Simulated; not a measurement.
**FeCo3: geometry relaxation (part 1 of 2)**

The run: geometry relaxation of FeCo3 (P4/mmm, 4 atoms in the cell). Method and program: DFT LDA, scalar-relativistic, plane waves, PAW, spin-polarised.

The structure derives from a Materials Project entry. It belongs to a series of runs on one base structure; here: relaxed functional: LDA. Figures and captions count atoms from 1; the log counts them from 0 in places.

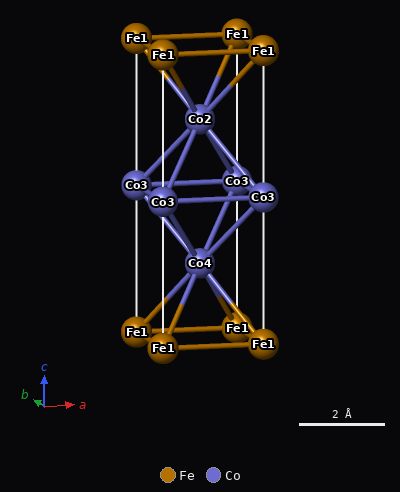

The structure as given in the input (ball-and-stick view of the cell of the calculation, seen slightly off an axis; atoms are numbered from 1 in the order of the input). An atom can appear more than once, as a periodic image.

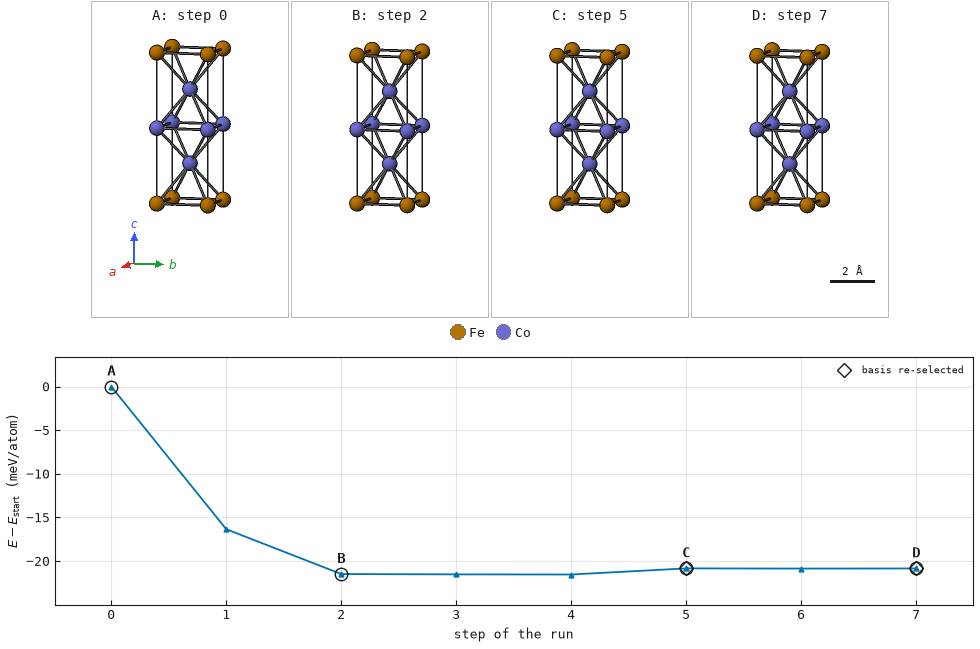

Frames of the relaxation (ball-and-stick view of the cell of the calculation, seen slightly off an axis) above the curves, on which the letters mark them (the first geometry is step 0 here and step 1 in the log).

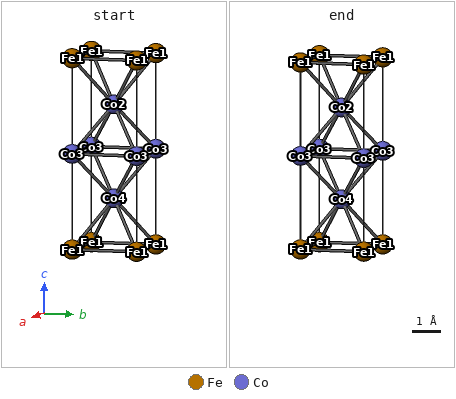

Before (left) and after (right) the relaxation, at one scale (ball-and-stick view of the cell of the calculation, seen slightly off an axis). The energy falls by 20.9 meV per atom in 5 geometry steps. Largest force component: 0.12 eV/Å at the start, 0.00022 eV/Å at the end. The pressure goes from −11.48 to −0.01 GPa. No atom moves by more than 0.005 Å relative to the cell. The drawn cell changes as follows: a = b 2.466 → 2.427 Å (−1.6 %), c 7.063 → 6.906 Å (−2.2 %); the volume changes by −5.3 %. Among the contacts that change: Fe1–Co2 2.505 → 2.457 Å, Co2–Co3 2.459 → 2.412 Å, Fe1–Fe1 2.466 → 2.427 Å, Co2–Co2 2.466 → 2.427 Å. The space group stays P4/mmm (No. 123). The energy change given includes the shifts at the re-selections in mid-walk, which come without any move. A last SCF at the same geometry on a re-selected plane-wave basis shifts the energy by +0.0 meV per atom. (Atoms are counted from 1 in the order of the input.)

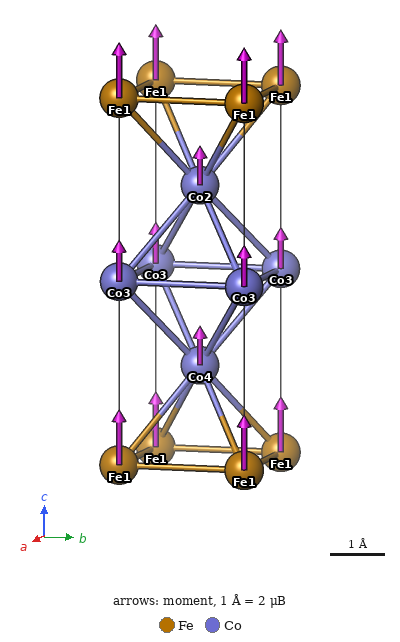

Magnetic moments of the sites as pink arrows (ball-and-stick view of the cell of the calculation, seen slightly off an axis; atoms are numbered from 1 in the order of the input); small moments hardly show. The run is collinear, so the axis drawn is arbitrary. Site moments: Fe1 (2.12 μB); Co3 (1.60 μB); Co2, Co4 (1.51 μB). They are counted near the atoms and needn't add up to the moment of the cell.

These pictures come from the run below.

The input:
```yaml
crystal:
  lattice:
    - [2.46601, 0.0, 0.0]
    - [0.0, 2.46601, 0.0]
    - [0.0, 0.0, 7.063459]
  atoms:
    - { symbol: Fe, position: [0.0, 0.0, 0.0], spin: 2.67 }
    - { symbol: Co, position: [0.5, 0.5, 0.745404], spin: 1.82 }
    - { symbol: Co, position: [0.0, 0.0, 0.5], spin: 1.9 }
    - { symbol: Co, position: [0.5, 0.5, 0.254596], spin: 1.82 }
basis:
  ecutwfc: 420
kpoints:
  mp_grid: { grid: [16, 16, 6] }
hamiltonian:
  xc: lda
scf:
  occupations: { method: gaussian, width: 0.1 }
output:
  forces: true
  stress: true
  eigenvalues: true
  populations: true
magnetization:
  spin_polarized: true
relax:
  adjacent_minimum: "off"
  f_tol: 0.01
  max_steps: 60
  cell: { stress_tol: 0.05 }
```

Run as:
```bash
dft run input.yaml --threads 1 --pin off --max-ram 2560MiB --backend cpu --events-out ev --progress --plain --runs-dir out
```

Output:
```
Engine: dft, x86_64-unknown-linux-gnu
Pseudopotentials: kind: paw
Pseudopotential: Fe, paw, valence charge 16, recommended cutoff 420 eV (normal), Fe.paw
Pseudopotential: Co, paw, valence charge 17, recommended cutoff 420 eV (normal), Co.paw
Functional definition: SPW92
  exchange = slater_x
  correlation = pw_c
Crystal: 4 atoms, lattice volume = 42.954 Å³
Basis set: ecut = 420 eV, 807 PW (Γ)
Bands: 46, of which v1, the nominal top of the filled ones, is band 34 counted from 1 (33 counted from 0)
Symmetry: 16 space group operations
Space group: P4/mmm (ITA 123), of the structure as read, at distance tolerance 3.5e-5 Å
Magnetic group: BNS 123.339 (UNI 999), of the structure as read, at distance tolerance 3.5e-5 Å
k-points: 180 of 1536
Non-local potential: Fe, projectors of the file, l = 0: 3, l = 1: 2, l = 2: 3, l = 3: 1
Non-local potential: Co, projectors of the file, l = 0: 3, l = 1: 2, l = 2: 3, l = 3: 1
PAW form: soft (Blöchl's): semilocal exchange-correlation on the pseudo side does not see the compensation charge
PAW frozen core: Fe, regenerated for the run's functional, and the local potential with it (the file was generated under x = pbe(κ = 0.804, μ = 0.2195149727645171), c = pbe(β = 0.06672455060314922))
PAW frozen core: Co, regenerated for the run's functional, and the local potential with it (the file was generated under x = pbe(κ = 0.804, μ = 0.2195149727645171), c = pbe(β = 0.06672455060314922))
PAW one-centre angular grid: Fe, 590 points (default); XC on 64 Gauss nodes
PAW one-centre angular grid: Co, 590 points (default); XC on 64 Gauss nodes
Initial density: superposition of atomic densities (chi_scale 0.1, normalization cell)
Starting moments: Σ|m| = 8.21 μB on 4 of 4 sites
Initial wavefunctions: pseudopotential atomic-orbital guess
Functional: x = slater, c = lda
SCF iter   1: F=—  HF=-19607.320354 eV  |F-HF|=—  |Δ(HF+E_count)|=         —  Δρ=9.89e-2 (↑6.37e-2 ↓9.89e-2)  dr2=6.32e0  dr2_m=2.27e-1  M=7.430 μB ∫|m|=7.599 μB  β_m=0.30  ethr=3.10e-3  ⟨swp⟩=5.5  Hψ=53603  notcnv=0  defer=303
Mixer restart at iter 1: flushing history
preconditioner: auto → Kerker (q_TF=auto, 2.938 Å⁻¹)  [metal: Δε(μ)=0.006 eV  Ē_g=9.086 eV  σ=0.100 eV  W_gap=0.04  n_scr=18 (ndim 8)  ℏωp=33.5 eV  f_vac=0.000  D(μ)=4.30/eV (n_scr^D=56)]
spin=Collinear: Kerker preconditioning applied to the charge; magnetization (m = ρ↑ − ρ↓) channel mixes plain (no charge-response kernel on spin).
SCF iter   2: F=—  HF=-19605.228617 eV  |F-HF|=—  |Δ(HF+E_count)|=    2.09e0  Δρ=3.90e-2 (↑1.31e-2 ↓3.90e-2)  dr2=4.90e-1  dr2_m=1.79e-1  M=7.491 μB ∫|m|=7.700 μB  β_m=0.35  ethr=3.10e-3  ⟨swp⟩=2.1  Hψ=27900  notcnv=0  defer=1641
SCF iter   3: F=—  HF=-19606.393061 eV  |F-HF|=—  |Δ(HF+E_count)|=    1.16e0  Δρ=1.66e-2 (↑1.66e-2 ↓1.12e-2)  dr2=3.04e-2  dr2_m=5.89e-2  M=7.420 μB ∫|m|=7.682 μB  β_m=0.55  ethr=7.31e-4  ⟨swp⟩=2.0  Hψ=20161  notcnv=0  defer=1644
SCF iter   4: F=—  HF=-19607.665010 eV  |F-HF|=—  |Δ(HF+E_count)|=         —  Δρ=1.56e-2 (↑1.05e-2 ↓1.56e-2)  dr2=1.62e-1  dr2_m=8.34e-3  M=7.213 μB ∫|m|=7.515 μB  β_m=0.55  ethr=4.54e-5  ⟨swp⟩=2.0  Hψ=31630  notcnv=0  defer=1642
Mixer restart at iter 4: flushing history
SCF iter   5: F=—  HF=-19607.923503 eV  |F-HF|=—  |Δ(HF+E_count)|=   2.58e-1  Δρ=5.65e-3 (↑4.86e-3 ↓5.65e-3)  dr2=1.80e-2  dr2_m=5.55e-3  M=7.165 μB ∫|m|=7.482 μB  β_m=0.63  ethr=4.54e-5  ⟨swp⟩=2.0  Hψ=32353  notcnv=0  defer=1641
SCF iter   6: F=—  HF=-19607.982229 eV  |F-HF|=—  |Δ(HF+E_count)|=   5.87e-2  Δρ=8.17e-3 (↑3.97e-3 ↓8.17e-3)  dr2=4.94e-2  dr2_m=2.68e-3  M=7.123 μB ∫|m|=7.449 μB  β_m=0.80  ethr=2.68e-5  ⟨swp⟩=2.0  Hψ=27694  notcnv=0  defer=1659
SCF iter   7: F=—  HF=-19607.990353 eV  |F-HF|=—  |Δ(HF+E_count)|=   8.12e-3  Δρ=4.82e-3 (↑2.78e-3 ↓4.82e-3)  dr2=1.40e-2  dr2_m=5.44e-4  M=7.090 μB ∫|m|=7.426 μB  β_m=0.76  ethr=2.68e-5  ⟨swp⟩=2.0  Hψ=31554  notcnv=0  defer=1654
SCF iter   8: F=—  HF=-19607.995321 eV  |F-HF|=—  |Δ(HF+E_count)|=   4.97e-3  Δρ=3.11e-3 (↑2.40e-3 ↓3.11e-3)  dr2=5.84e-3  dr2_m=4.98e-4  M=7.089 μB ∫|m|=7.422 μB  β_m=0.88  ethr=2.09e-5  ⟨swp⟩=2.1  Hψ=21556  notcnv=0  defer=1657
SCF iter   9: F=—  HF=-19607.995596 eV  |F-HF|=—  |Δ(HF+E_count)|=   2.76e-4  Δρ=7.79e-4 (↑7.07e-4 ↓7.79e-4)  dr2=7.88e-4  dr2_m=5.98e-6  M=7.100 μB ∫|m|=7.433 μB  β_m=0.87  ethr=8.72e-6  ⟨swp⟩=2.0  Hψ=29398  notcnv=0  defer=1651
SCF iter  10: F=—  HF=-19607.995528 eV  |F-HF|=—  |Δ(HF+E_count)|=   6.80e-5  Δρ=4.10e-4 (↑2.86e-4 ↓4.10e-4)  dr2=1.87e-4  dr2_m=3.66e-6  M=7.095 μB ∫|m|=7.428 μB  β_m=0.75  ethr=1.18e-6  ⟨swp⟩=2.0  Hψ=22330  notcnv=0  defer=1656
SCF iter  11: F=—  HF=-19607.995524 eV  |F-HF|=—  |Δ(HF+E_count)|=   4.50e-6  Δρ=3.54e-4 (↑3.54e-4 ↓3.18e-4)  dr2=1.02e-4  dr2_m=7.47e-7  M=7.093 μB ∫|m|=7.426 μB  β_m=0.60  ethr=2.79e-7  ⟨swp⟩=2.0  Hψ=21814  notcnv=0  defer=1656
SCF iter  12: F=—  HF=-19607.995509 eV  |F-HF|=—  |Δ(HF+E_count)|=   1.52e-5  Δρ=1.19e-4 (↑1.19e-4 ↓1.06e-4)  dr2=1.20e-5  dr2_m=7.15e-7  M=7.094 μB ∫|m|=7.427 μB  β_m=0.80  ethr=1.53e-7  ⟨swp⟩=2.0  Hψ=20926  notcnv=0  defer=1656
SCF iter  13: F=—  HF=-19607.995511 eV  |F-HF|=—  |Δ(HF+E_count)|=   2.79e-6  Δρ=2.47e-5 (↑1.76e-5 ↓2.47e-5)  dr2=4.06e-7  dr2_m=2.87e-8  M=7.094 μB ∫|m|=7.427 μB  β_m=0.90  ethr=1.79e-8  ⟨swp⟩=2.1  Hψ=22416  notcnv=0  defer=1656
SCF iter  14: F=—  HF=-19611.846309 eV  |F-HF|=—  |Δ(HF+E_count)|=         —  Δρ=3.27e-1 (↑3.27e-1 ↓3.14e-1)  dr2=8.76e-2  dr2_m=4.03e1  M=-0.265 μB ∫|m|=3.469 μB  β_m=1.00  ethr=6.06e-10  ⟨swp⟩=2.0  Hψ=28293  notcnv=0  defer=1656
Mixer restart at iter 14: flushing history
SCF iter  15: F=—  HF=-19607.948445 eV  |F-HF|=—  |Δ(HF+E_count)|=    3.90e0  Δρ=6.87e-2 (↑4.06e-2 ↓6.87e-2)  dr2=2.15e-1  dr2_m=1.16e0  M=-1.064 μB ∫|m|=4.545 μB  β_m=0.90  ethr=7.46e-5  ⟨swp⟩=3.1  Hψ=36357  notcnv=0  defer=1662
SCF iter  16: F=—  HF=-19607.965979 eV  |F-HF|=—  |Δ(HF+E_count)|=   1.75e-2  Δρ=3.99e-2 (↑3.99e-2 ↓8.50e-3)  dr2=3.78e-1  dr2_m=1.40e-1  M=-1.364 μB ∫|m|=4.640 μB  β_m=0.95  ethr=7.46e-5  ⟨swp⟩=2.6  Hψ=35093  notcnv=0  defer=1754
SCF iter  17: F=—  HF=-19608.200659 eV  |F-HF|=—  |Δ(HF+E_count)|=   2.35e-1  Δρ=6.96e-2 (↑1.77e-2 ↓6.96e-2)  dr2=8.68e-1  dr2_m=5.96e-1  M=-1.968 μB ∫|m|=5.473 μB  β_m=0.38  ethr=7.46e-5  ⟨swp⟩=3.5  Hψ=40866  notcnv=0  defer=1738  recentre
SCF iter  18: F=—  HF=-19607.837951 eV  |F-HF|=—  |Δ(HF+E_count)|=   3.63e-1  Δρ=1.69e-2 (↑1.69e-2 ↓5.72e-3)  dr2=4.53e-2  dr2_m=4.46e-2  M=-1.789 μB ∫|m|=5.136 μB  β_m=0.65  ethr=7.46e-5  ⟨swp⟩=2.5  Hψ=34918  notcnv=0  defer=1766
SCF iter  19: F=—  HF=-19607.833387 eV  |F-HF|=—  |Δ(HF+E_count)|=   4.56e-3  Δρ=7.53e-3 (↑7.53e-3 ↓5.54e-3)  dr2=7.28e-3  dr2_m=1.38e-2  M=-2.079 μB ∫|m|=5.387 μB  β_m=0.57  ethr=6.76e-5  ⟨swp⟩=2.0  Hψ=27447  notcnv=0  defer=1765
SCF iter  20: F=—  HF=-19607.830052 eV  |F-HF|=—  |Δ(HF+E_count)|=         —  Δρ=1.06e-3 (↑1.06e-3 ↓7.40e-4)  dr2=2.93e-4  dr2_m=2.24e-4  M=-2.009 μB ∫|m|=5.343 μB  ethr=1.09e-5  ⟨swp⟩=2.0  Hψ=26898  notcnv=0  defer=1750
Mixer restart at iter 20: flushing history
SCF iter  21: F=—  HF=-19607.995512 eV  |F-HF|=—  |Δ(HF+E_count)|=         —  Δρ=5.45e-5 (↑1.15e-5 ↓5.45e-5)  dr2=1.51e-6  dr2_m=2.33e-7  M=7.094 μB ∫|m|=7.428 μB  β_m=0.57  ethr=6.06e-10  ⟨swp⟩=3.3  Hψ=43604  notcnv=0  defer=1208
SCF iter  22: F=—  HF=-19607.995512 eV  |F-HF|=—  |Δ(HF+E_count)|=   5.08e-8  Δρ=5.15e-5 (↑2.79e-5 ↓5.15e-5)  dr2=1.52e-6  dr2_m=7.31e-8  M=7.094 μB ∫|m|=7.427 μB  β_m=0.43  ethr=6.06e-10  ⟨swp⟩=2.0  Hψ=31551  notcnv=0  defer=1208
SCF iter  23: F=—  HF=-19607.995512 eV  |F-HF|=—  |Δ(HF+E_count)|=   5.50e-8  Δρ=2.09e-5 (↑6.72e-6 ↓2.09e-5)  dr2=1.87e-7  dr2_m=2.46e-8  M=7.094 μB ∫|m|=7.427 μB  β_m=0.54  ethr=6.06e-10  ⟨swp⟩=2.0  Hψ=22798  notcnv=0  defer=1208
SCF iter  24: F=—  HF=-19607.995512 eV  |F-HF|=—  |Δ(HF+E_count)|=   2.34e-8  Δρ=1.41e-5 (↑2.19e-6 ↓1.41e-5)  dr2=8.05e-8  dr2_m=1.61e-8  M=7.094 μB ∫|m|=7.427 μB  β_m=0.77  ethr=2.80e-10  ⟨swp⟩=1.1  Hψ=17347  notcnv=0  defer=1208
SCF iter  25: F=—  HF=-19607.995512 eV  |F-HF|=—  |Δ(HF+E_count)|=   1.33e-8  Δρ=6.49e-6 (↑3.04e-6 ↓6.49e-6)  dr2=2.68e-8  dr2_m=3.29e-9  M=7.094 μB ∫|m|=7.427 μB  β_m=0.61  ethr=1.20e-10  ⟨swp⟩=1.7  Hψ=20245  notcnv=0  defer=1208
SCF iter  26: F=—  HF=-19607.995512 eV  |F-HF|=—  |Δ(HF+E_count)|=  1.46e-11  Δρ=4.25e-6 (↑6.13e-7 ↓4.25e-6)  dr2=1.09e-8  dr2_m=1.50e-9  M=7.094 μB ∫|m|=7.427 μB  β_m=0.62  ethr=4.01e-11  ⟨swp⟩=1.6  Hψ=17334  notcnv=0  defer=1208
SCF iter  27: F=-19607.995512 eV  HF=-19607.995512 eV  |F-HF|=1.12e-8  |Δ(HF+E_count)|=  2.36e-10  Δρ=4.41e-6 (↑8.95e-7 ↓4.41e-6)  dr2=1.22e-8  dr2_m=1.39e-9  M=7.094 μB ∫|m|=7.427 μB  ethr=1.63e-11  ⟨swp⟩=6.4  Hψ=55724  notcnv=0
SCF 1 converged in 27 iterations: F = -19607.995512 eV  dr2 = 1.22e-8
  greatest PAW one-centre occupation: 1.003 electrons in one spin orbital (limit 2), on the Fe atom at site 0 (counted from 0), in its partial waves of l = 1
relax step   1: F+E_penalty+E_count = -19607.99551186 eV  Δ(F+E_penalty+E_count) = +0.000e0 eV  max|allowed force component| = 1.224e-1 eV/Å  Δτ_max = 0.0000 Å  P = -11.481 GPa  Ω = 42.954 Å³  (27 SCF iters, dr2 threshold 1.00e-7 eV, accepted)
Crystal: 4 atoms, lattice volume = 41.783 Å³
Basis set: ecut = 420 eV, 791 PW (Γ)
Initial density: handed on by an earlier stage of this run
Starting moments: Σ|m| = 8.21 μB on 4 of 4 sites; this step starts from the density that it was given
Initial wavefunctions: those handed on with the density
iter 1 solved again at ethr=5.37e-5 eV; its pass at ethr=3.10e-3 eV (dr2=3.60e-2 eV) is discarded
SCF iter   1: F=—  HF=-19608.067732 eV  |F-HF|=—  |Δ(HF+E_count)|=         —  Δρ=1.19e-2 (↑1.19e-2 ↓4.54e-3)  dr2=3.72e-2  dr2_m=1.73e-2  M=6.949 μB ∫|m|=7.254 μB  β_m=0.30  ethr=5.37e-5  ⟨swp⟩=1.8  Hψ=68904  notcnv=0
preconditioner: auto → Kerker (q_TF=auto, 2.952 Å⁻¹)  [metal: Δε(μ)=0.002 eV  Ē_g=9.570 eV  σ=0.100 eV  W_gap=0.01  n_scr=18 (ndim 8)  ℏωp=34.0 eV  f_vac=0.000  D(μ)=4.92/eV (n_scr^D=74)]
spin=Collinear: Kerker preconditioning applied to the charge; magnetization (m = ρ↑ − ρ↓) channel mixes plain (no charge-response kernel on spin).
SCF iter   2: F=—  HF=-19608.053343 eV  |F-HF|=—  |Δ(HF+E_count)|=   1.44e-2  Δρ=5.11e-3 (↑5.11e-3 ↓2.50e-3)  dr2=5.96e-3  dr2_m=4.41e-3  M=6.975 μB ∫|m|=7.283 μB  β_m=0.41  ethr=5.37e-5  ⟨swp⟩=2.3  Hψ=23782  notcnv=0
SCF iter   3: F=—  HF=-19608.053909 eV  |F-HF|=—  |Δ(HF+E_count)|=   5.66e-4  Δρ=1.66e-3 (↑1.35e-3 ↓1.66e-3)  dr2=2.08e-4  dr2_m=6.66e-4  M=6.975 μB ∫|m|=7.285 μB  β_m=0.62  ethr=8.89e-6  ⟨swp⟩=1.7  Hψ=17748  notcnv=0
SCF iter   4: F=—  HF=-19608.059143 eV  |F-HF|=—  |Δ(HF+E_count)|=   5.23e-3  Δρ=1.30e-3 (↑4.27e-4 ↓1.30e-3)  dr2=6.90e-4  dr2_m=9.35e-5  M=6.961 μB ∫|m|=7.272 μB  β_m=0.81  ethr=3.10e-7  ⟨swp⟩=2.0  Hψ=28793  notcnv=0
SCF iter   5: F=—  HF=-19608.060661 eV  |F-HF|=—  |Δ(HF+E_count)|=   1.52e-3  Δρ=5.26e-4 (↑5.13e-4 ↓5.26e-4)  dr2=3.31e-5  dr2_m=8.72e-5  M=6.947 μB ∫|m|=7.258 μB  β_m=0.91  ethr=3.10e-7  ⟨swp⟩=2.0  Hψ=28749  notcnv=0
SCF iter   6: F=—  HF=-19608.060940 eV  |F-HF|=—  |Δ(HF+E_count)|=   2.78e-4  Δρ=6.61e-4 (↑6.61e-4 ↓2.34e-4)  dr2=8.51e-5  dr2_m=5.27e-5  M=6.938 μB ∫|m|=7.250 μB  β_m=0.75  ethr=4.94e-8  ⟨swp⟩=2.0  Hψ=28828  notcnv=0
SCF iter   7: F=—  HF=-19608.060870 eV  |F-HF|=—  |Δ(HF+E_count)|=   6.97e-5  Δρ=1.50e-4 (↑9.58e-5 ↓1.50e-4)  dr2=1.16e-5  dr2_m=7.69e-7  M=6.936 μB ∫|m|=7.247 μB  β_m=0.80  ethr=4.94e-8  ⟨swp⟩=2.0  Hψ=28689  notcnv=0
SCF iter   8: F=—  HF=-19608.060896 eV  |F-HF|=—  |Δ(HF+E_count)|=   2.58e-5  Δρ=2.82e-5 (↑1.16e-5 ↓2.82e-5)  dr2=2.40e-7  dr2_m=8.15e-8  M=6.939 μB ∫|m|=7.250 μB  β_m=0.90  ethr=1.73e-8  ⟨swp⟩=2.0  Hψ=28670  notcnv=0
SCF iter   9: F=—  HF=-19608.060896 eV  |F-HF|=—  |Δ(HF+E_count)|=   2.67e-7  Δρ=2.18e-5 (↑1.56e-5 ↓2.18e-5)  dr2=2.59e-7  dr2_m=6.79e-8  M=6.938 μB ∫|m|=7.250 μB  β_m=0.95  ethr=3.58e-10  ⟨swp⟩=2.0  Hψ=28296  notcnv=0
SCF iter  10: F=—  HF=-19608.060896 eV  |F-HF|=—  |Δ(HF+E_count)|=   2.07e-7  Δρ=1.16e-5 (↑7.71e-6 ↓1.16e-5)  dr2=1.32e-7  dr2_m=5.46e-9  M=6.939 μB ∫|m|=7.250 μB  β_m=0.95  ethr=3.58e-10  ⟨swp⟩=2.2  Hψ=27882  notcnv=0
SCF iter  11: F=—  HF=-19608.060896 eV  |F-HF|=—  |Δ(HF+E_count)|=   4.32e-8  Δρ=1.97e-5 (↑1.97e-5 ↓6.38e-6)  dr2=7.76e-8  dr2_m=3.97e-8  M=6.939 μB ∫|m|=7.250 μB  β_m=0.74  ethr=1.97e-10  ⟨swp⟩=2.0  Hψ=28564  notcnv=0
SCF iter  12: F=-19608.060896 eV  HF=-19608.060896 eV  |F-HF|=2.05e-8  |Δ(HF+E_count)|=   3.97e-8  Δρ=5.44e-6 (↑4.17e-6 ↓5.44e-6)  dr2=2.41e-8  dr2_m=3.29e-10  M=6.939 μB ∫|m|=7.250 μB  ethr=1.16e-10  ⟨swp⟩=1.3  Hψ=47272  notcnv=0
SCF 2 converged in 12 iterations: F = -19608.060896 eV  dr2 = 2.41e-8
[... from here on the iterations of each SCF are left out, up to the last one ...]
relax step   2: F+E_penalty+E_count = -19608.06089608 eV  Δ(F+E_penalty+E_count) = -6.538e-2 eV  max|allowed force component| = 6.098e-2 eV/Å  Δτ_max = 0.0018 Å  P = -5.611 GPa  Ω = 41.783 Å³  energy of the carried Pulay correction = +2.079e-3 eV  (12 SCF iters, dr2 threshold 4.00e-7 eV, accepted)
```

Timing: the LDA cell relaxation behind this (4 atoms in its input) took 18 min of wall time on one thread of Intel Xeon at 2.5 GHz (Skylake/Cascade Lake), with a peak memory of 1 GiB. The host was shared with other jobs. The program was a development build.
